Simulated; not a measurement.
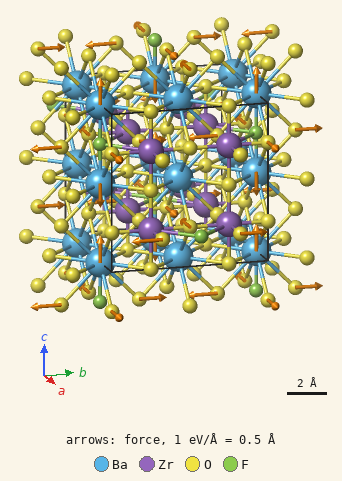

Starting geometry of a defect cell of composition Ba$_{4}$Zr$_{4}$O$_{12}$F (cell charge −1) with the computed forces as orange arrows. Style: ball-and-stick. Shown: the conventional cell (2 times the calculation's cell) (origin shifted), slightly off an axis. Lengths and directions refer to the drawn axes.

Case: F interstitial, charge -1, atoms relaxed.

The calculation used DFT PBE, scalar-relativistic, plane waves, PAW. (plane-wave cutoff 420 eV; k-point mesh 2 × 2 × 2; occupations gaussian; smearing width 0.02 eV; mesh shifted by (0.5, 0.5, 0.5); no spin polarisation; atoms relaxed in a fixed cell; force threshold 0.02 eV/Å; at most 60 steps)

> Is this structure relaxed? If not, where do the atoms go?

It isn't relaxed: the largest force vector, on O atoms, is 3.38 eV/Å. The final displacements follow the starting forces only in part (cosine between the two patterns 0.58). The largest move is that of an O atom, 0.86 Å along −b. Largest moves by element: O 0.86 Å, F 0.68 Å, Ba 0.33 Å, Zr 0.22 Å. The cell doesn't change. Near-neighbour distances that change, for instance: Ba–O 2.989 → 3.973 Å, F–Zr 2.988 → 2.335 Å, F–Zr 2.963 → 2.333 Å, F–Zr 2.990 → 3.576 Å. Near contacts open: Ba–O (2.99 → 3.97 Å). Bond angles that change, for instance: Zr–O–Zr 180.0° → 128.1°, Ba–F–Ba 178.6° → 137.3°, O–Zr–O 90.0° → 127.6°. The energy falls by 3.684 eV per cell of the calculation in 12 accepted moves (13 points after the start). The largest force component goes from 3.4 to 0.003 eV/Å. The line search rejected the trial step at point 4 of the run, counted from 0.

Limits of the set-up: the periodic images lie only 7.3 Å apart, so the values are limited by the cell's size; the cell is charged, on a uniform background, and energies carry no finite-size correction.

Run time: the PBE relaxation behind this (21 atoms in its input) took 1.8 min of wall time on 4 threads of Arm Neoverse V1, with a peak memory of 0.93 GiB. The command was `dft run input.yaml --threads 4 --pin off --max-ram 8192MiB --backend cpu --events-out ev --progress --plain --runs-dir out`. The host was shared with other jobs. The program was a development build.
